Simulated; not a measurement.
Consider this structure.

```
Cs Hg F
1.0
     4.43290    0.00000    0.00000
     0.00000    4.43290    0.00000
     0.00000    0.00000    4.63855
Cs Hg F
1 1 3
Direct
  0.00000 0.00000 0.00000
  0.50000 0.50000 0.50000
  0.00000 0.50000 0.50000
  0.50000 0.00000 0.50000
  0.50000 0.50000 0.00000
```

Give a crystallographic description of this input.

The structure is one of CsHgF3. Its lattice is primitive tetragonal, its space group P4/mmm (No. 123). The cell holds 5 atoms (1 Cs, 1 Hg, 3 F), Z = 1. Cs is surrounded by twelve F in a cuboctahedral arrangement at 3.13 to 3.21 Å. The coordination shell of Hg holds six F in an octahedral arrangement at 2.22 to 2.32 Å. Each F has four Cs and two Hg in a distorted octahedral arrangement (3.13 to 3.21 Å to Cs, 2.22 to 2.32 Å to Hg). The bonds build a three-dimensional framework.

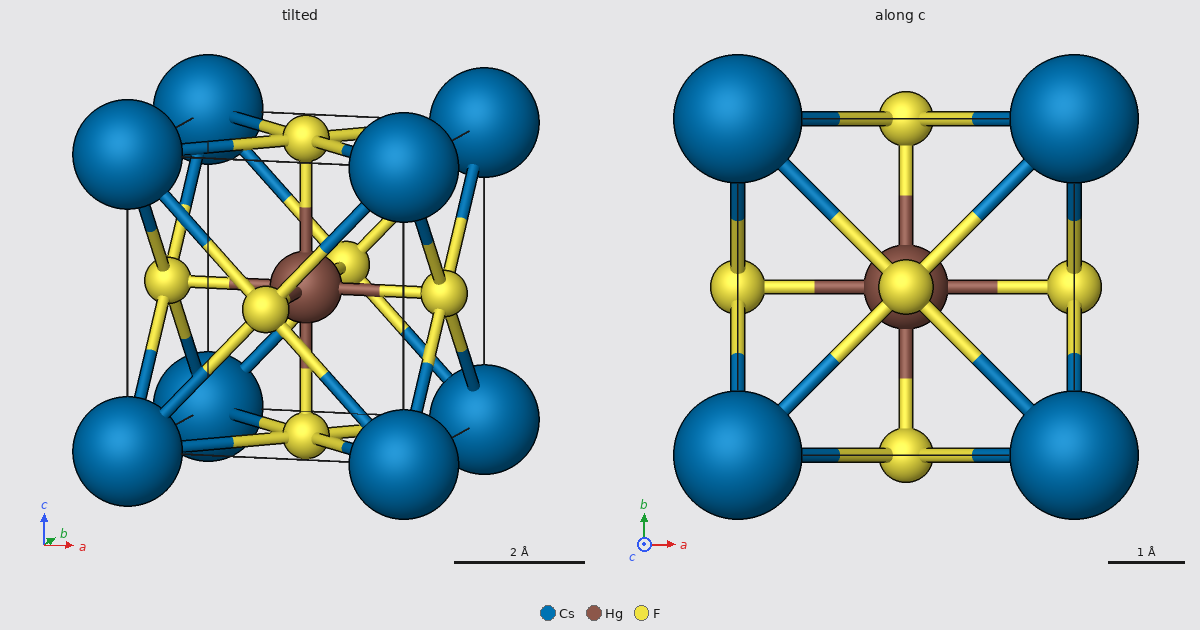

Ball-and-stick drawing of the structure, looking slightly off an axis and along the c axis. One conventional unit cell is framed, with atoms on its boundary repeated. Colours: caesium blue, mercury brown, fluorine yellow.

The starting point was a structure as deposited in the Crystallography Open Database. The cell was then strained or its atoms displaced on purpose. An electronic-structure calculation with the program was run on it.

Run time: the LDA single point behind this (5 atoms in its input) took 7.6 s on one thread (processor not recorded). The command was `dft run input.yaml --threads 1 --pin off --max-ram 1228MiB --backend cpu --events-out ev --progress --plain --runs-dir out`. The program was a development build.
